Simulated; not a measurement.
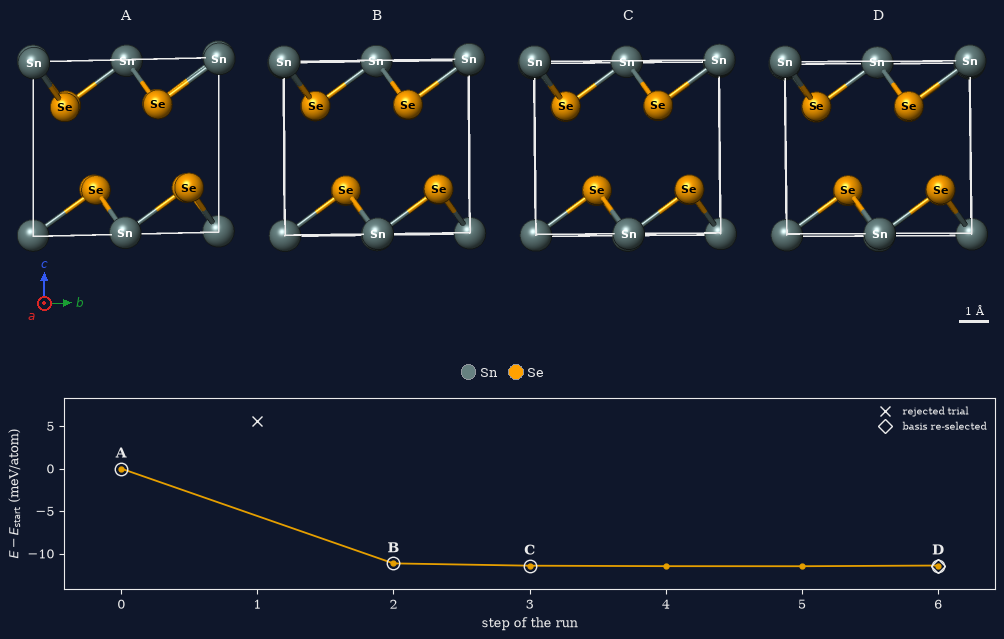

Frames of a relaxation of crystalline SnSe$_{2}$ (built on the database structure type), marked on the history of the run. The picture is a ball-and-stick view of the cell of the calculation, seen along the a axis.

Case: shaken.

The calculation used an electronic-structure code, DFT, PBEsol, plane waves, PAW.

Input file:
```yaml
crystal:
  lattice:
    - [7.6405092177, -0.0257999935, -0.0863718879]
    - [-3.8425980587, 6.6341991218, 0.1207610653]
    - [-0.0694607893, 0.0720375832, 6.2329026219]
  atoms:
    - { symbol: Sn, position: [-0.0039144371, 0.0032076139, -0.0076237681] }
    - { symbol: Se, position: [0.3413853623, 0.177470448, 0.7455833892] }
    - { symbol: Se, position: [0.1697326842, 0.3275672783, 0.2610068104] }
    - { symbol: Sn, position: [-0.00270513, 0.4961500793, 0.0086705656] }
    - { symbol: Se, position: [0.3413373989, 0.6667886589, 0.7437292726] }
    - { symbol: Se, position: [0.1690312078, 0.8261205162, 0.2570765756] }
    - { symbol: Sn, position: [0.4972498468, -0.0012624376, 0.0051117432] }
    - { symbol: Se, position: [0.8367135565, 0.1699540111, 0.7352746029] }
    - { symbol: Se, position: [0.6699048869, 0.3380148205, 0.2573893336] }
    - { symbol: Sn, position: [0.5037109549, 0.5031314521, -0.0064334736] }
    - { symbol: Se, position: [0.8365467496, 0.6716085398, 0.7394937785] }
    - { symbol: Se, position: [0.6772209906, 0.840457246, 0.2590115833] }
kpoints:
  mp_grid: { grid: [6, 6, 4] }
hamiltonian:
  xc: pbesol
scf:
  occupations: { method: fermi_dirac, width: 0.05 }
relax:
  f_tol: 0.01
  cell: {}
  max_steps: 120
```

> What happens along the run?

After 4 accepted moves (6 points after the start) the energy has fallen by 11.4 meV per atom. The largest force component goes from 0.47 to 0.0004 eV/Å. The pressure goes from −0.93 to 0.00 GPa. The line search rejected the trial step at point 1 of the run, counted from 0. The SCF was repeated once at an unchanged geometry on a basis and grid sized afresh for the cell, which shifted the energy by 0.1 meV per atom at most. The atom that moves furthest relative to the cell is Sn1 (0.076 Å roughly along [1 0 1]). By element the largest moves are Sn 0.076 Å, Se 0.065 Å. The drawn cell changes as follows: a 7.641 → 7.635 Å (−0.1 %), b 7.668 → 7.635 Å (−0.4 %), c 6.234 → 6.150 Å (−1.3 %), α 88.2° → 90.0°, β 91.3° → 90.0°, γ 120.3° → 120.0°; the volume changes by −1.5 %. Near-neighbour distances that change, for instance: Sn4–Se5 2.818 → 2.716 Å, Sn10–Se12 2.810 → 2.716 Å, Se5–Sn10 2.627 → 2.716 Å, Sn4–Se8 2.783 → 2.716 Å. Bond angles that change, for instance: Se2–Sn7–Se12 176.3° → 180.0°, Sn4–Se8–Sn7 85.6° → 89.3°, Se8–Sn4–Se9 94.3° → 90.7°. The space group (tolerance 0.01 Å) goes from P1 (No. 1) to P-3m1 (No. 164). Energy changes below include the shifts from bases selected anew. From step 0 to 2: Sn1 moves most (0.07 Å), volume −0.5 %, energy −11.1 meV per atom. From step 2 to 3: Se3 moves most (0.02 Å), volume −0.7 %, energy −0.3 meV per atom. From step 3 to 6: volume −0.3 %, energy +0.0 meV per atom.

| step | E − E(0), meV/atom | largest force component, eV/Å | pressure, GPa | volume, Å³/atom | note |
| --- | --- | --- | --- | --- | --- |
| 0 | 0.00 | 0.4750 | -0.93 | 26.270 |  |
| 1 | 5.60 | 0.8506 | 1.50 | 26.202 | rejected |
| 2 | -11.15 | 0.0121 | -0.19 | 26.126 |  |
| 3 | -11.42 | 0.0050 | 0.03 | 25.941 |  |
| 4 | -11.47 | 0.0060 | 0.04 | 25.884 |  |
| 5 | -11.48 | 0.0002 | 0.00 | 25.874 |  |
| 6 | -11.40 | 0.0004 | 0.00 | 25.874 | same geometry, new basis |

Time and hardware: the PBEsol relaxation behind this (12 atoms in its input) needed 57 s of wall time on one NVIDIA H100 GPU, with 2 threads of AMD EPYC 7R13 (Zen 3). The host was shared with other jobs. The program was a development build.
